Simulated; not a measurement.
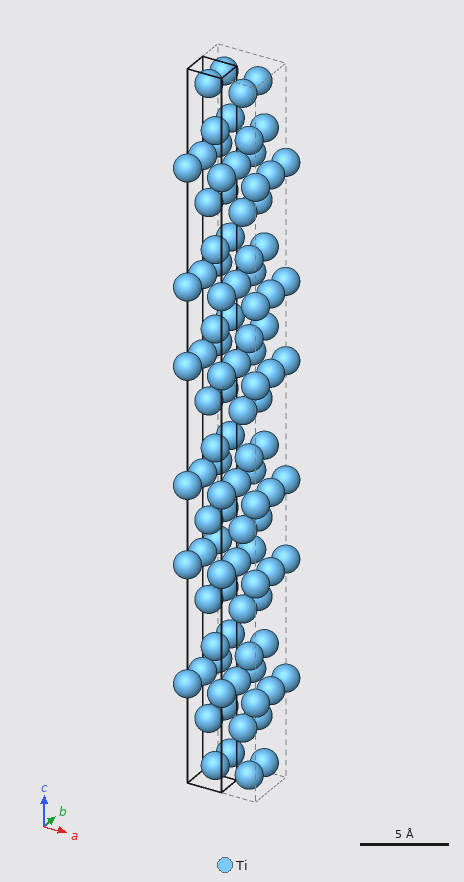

Crystal structure, spheres-only style, seen slightly off an axis. One conventional unit cell is drawn solid; the view covers 2×2×1 cells. Cell: a = 2.871 Å, b = 2.871 Å, c = 42.193 Å, α = 90.00°, β = 90.00°, γ = 120.00°.

Give a description of the structure.

The element is titanium. The lattice is rhombohedral (trigonal R) and the space group R-3m (No. 166). The cell holds 18 atoms. Ti is coordinated by twelve Ti at about 2.9 Å.

Its origin is a structure as deposited in the Crystallography Open Database. The cell was then strained or its atoms displaced on purpose. It went into a calculation with the program.

At this level of theory the run's own cell isn't at rest (compressed, at 5 GPa), so its distances can differ from those at equilibrium, the more so the softer the solid.

Time and hardware: the r2SCAN single point behind this (6 atoms in its input) took 1.9 min (wall time) on 2 threads of virtual AMD Turin (Zen 5), with a peak memory of 1.7 GiB. The host was shared with other jobs. The program was a development build.
